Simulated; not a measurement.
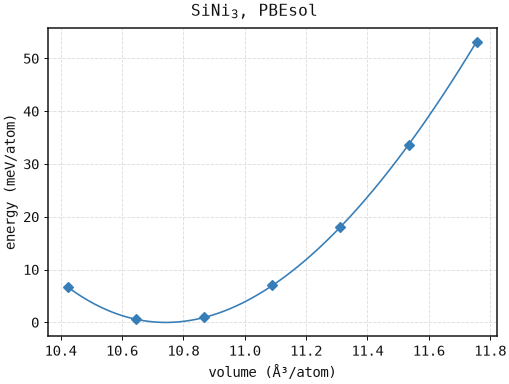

The figure shows the energy against volume for SiNi₃, space group R-3m (No. 166).

Structure:
```
CELL_PARAMETERS angstrom
1.29280 0.74640 7.66199
-1.29280 0.74640 7.66199
0.00000 -1.49280 7.66199
ATOMIC_POSITIONS crystal
Ni 0.25473 0.25473 0.25473
Ni 0.50000 0.50000 0.50000
Ni 0.74527 0.74527 0.74527
Si 0.00000 0.00000 0.00000
```

Method: all-electron LAPW DFT, collinear spins; energies at scaled volumes of the given cell, shape and fractions fixed, counted from the fit's minimum, third-order Birch-Murnaghan fit. Level: PBEsol, collinear spin.

k mesh 12×12×12; occupations Fermi–Dirac; smearing width 0.05 eV; potentials all electron LAPW, scalar relativistic; program settings basis error eV/atom 0.001.

From this curve and the settings, what does the calculation give for the pressure and cell moment at the same points?

The pressure falls from 6.87 GPa at volume 10.42 Å³/atom to −15.41 GPa at 11.76 Å³/atom, and changes sign near 10.75 Å³/atom. The cell moment rises from 0.26 μB at volume 10.42 Å³/atom to 0.65 μB at 11.76 Å³/atom.

```json
{"volume (Å³/atom)": "10.42", "pressure (GPa)": "6.87", "cell moment (μB)": "0.26"}
{"volume (Å³/atom)": "10.65", "pressure (GPa)": "1.97", "cell moment (μB)": "0.35"}
{"volume (Å³/atom)": "10.87", "pressure (GPa)": "-2.39", "cell moment (μB)": "0.42"}
{"volume (Å³/atom)": "11.09", "pressure (GPa)": "-6.26", "cell moment (μB)": "0.48"}
{"volume (Å³/atom)": "11.31", "pressure (GPa)": "-9.69", "cell moment (μB)": "0.54"}
{"volume (Å³/atom)": "11.53", "pressure (GPa)": "-12.72", "cell moment (μB)": "0.59"}
{"volume (Å³/atom)": "11.76", "pressure (GPa)": "-15.41", "cell moment (μB)": "0.65"}
```

Limits of the calculation: the program warns: seeded moment not kept; the atomic fractions, and in a volume scan the shape, are frozen while scaling, which makes layered, chain and framework solids too stiff.

Cost: the PBEsol equation of state behind this (4 atoms in its input) took 12 min on 4 threads of Intel Xeon Platinum 8259CL (Skylake/Cascade Lake). The host was shared, so the time is rough. The program was a development build.
